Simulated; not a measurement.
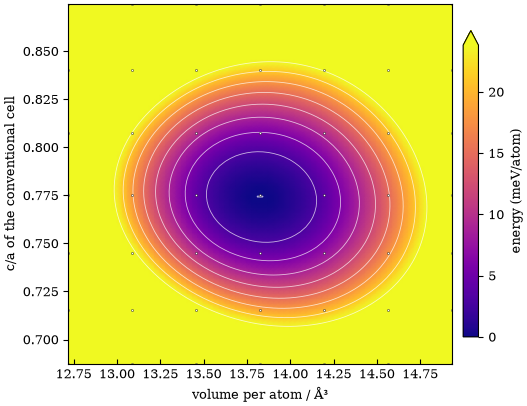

Cu₃Sn (P6_3/mmc, No. 194; 8 atoms in the cell). The energy is mapped over volume and the cell's shape. First axis: volume per atom. Second axis: c/a of the conventional cell. Nothing is relaxed (fractional coordinates fixed). The scan uses a 7 × 7 grid. Points are written as (first, second). Energies: meV/atom, counted from the lowest grid point. The calculation used an electronic-structure code, DFT PBEsol, scalar-relativistic, plane waves, PAW. Settings: cutoff 520 eV, k-mesh 9×9×10 in the order of the run's cell vectors, gaussian smearing 0.15 eV, no spin polarisation.

The picture shows a smooth colour map with a few white contour lines, dots at the grid points, one colour for all values above the top of the scale. Between grid points the surface is interpolated.

Estimate the position of the minimum and the force constants in these coordinates.

The interpolated minimum is at volume per atom ≈ 13.827 Å³, c/a of the conventional cell ≈ 0.774. The curvatures there are about 0.48 eV/(Å³)² and 88 eV, with a cross term of about 0.4 eV/Å³ (per cell of 8 atoms). Round the minimum the two coordinates are weakly coupled (coupling 0.07 in units of the two stiffnesses).

PAW datasets: the set soft_1.

The run behind this (8 atoms in its input) needed 28 min (wall time) on 4 threads of Arm Neoverse N1. Command: `dft run input.yaml --threads 4 --pin off --max-ram 8192MiB --backend cpu --events-out ev --progress --plain --runs-dir out`. The host was shared, and the program was a development build.
